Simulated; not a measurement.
Consider CoMo2S4.

Space group C2/m; not relaxed (largest force 0.5 eV/Å); spin-polarised. Net moment 1.6 μB in the 7-atom cell of the calculation; not all magnetic orders were tried.

```cif
data_structure
_symmetry_space_group_name_H-M 'P 1'
_symmetry_Int_Tables_number 1
_cell_length_a 12.6962
_cell_length_b 3.2770
_cell_length_c 5.8970
_cell_angle_alpha 90.000
_cell_angle_beta 115.498
_cell_angle_gamma 90.000
_cell_volume 221.45
loop_
_atom_site_label
_atom_site_type_symbol
_atom_site_fract_x
_atom_site_fract_y
_atom_site_fract_z
_atom_site_occupancy
Co1 Co 0.00000 0.00000 0.00000 1
Co2 Co 0.50000 0.50000 0.00000 1
Mo1 Mo 0.25690 0.00000 0.30950 1
Mo2 Mo 0.75690 0.50000 0.30950 1
Mo3 Mo 0.24310 0.50000 0.69050 1
Mo4 Mo 0.74310 0.00000 0.69050 1
S1 S 0.36220 0.00000 0.02280 1
S2 S 0.86220 0.50000 0.02280 1
S3 S 0.13780 0.50000 0.97720 1
S4 S 0.63780 0.00000 0.97720 1
S5 S 0.10450 0.00000 0.44110 1
S6 S 0.60450 0.50000 0.44110 1
S7 S 0.39550 0.50000 0.55890 1
S8 S 0.89550 0.00000 0.55890 1
```

All numbers below come from DFT PBE, scalar-relativistic, plane waves, PAW.

Q: Which states lie at the band edges, or at the Fermi level if it is a metal?

A: The calculation finds no gap at the Fermi level (semilocal functionals can close small gaps).
The states at the Fermi level: Co 3d (45 %), Mo 4d (35 %) and S 3p (20 %) by Löwdin projection on a minimal orbital set; in space Co about 45 %, Mo about 30 % and S about 30 %.

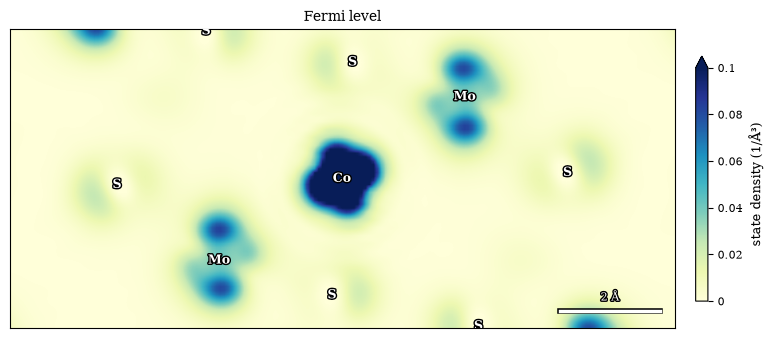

Computed densities of these states (window −0.25 to +0.25 eV about the Fermi level) on the (010) plane of the conventional cell.

The plotted fields are those of the smooth pseudo-waves, so they aren't physical inside the PAW spheres.

Cost of the run: 61 s on 2 threads of Arm Neoverse N1 (shared host), peak memory 0.91 GiB.
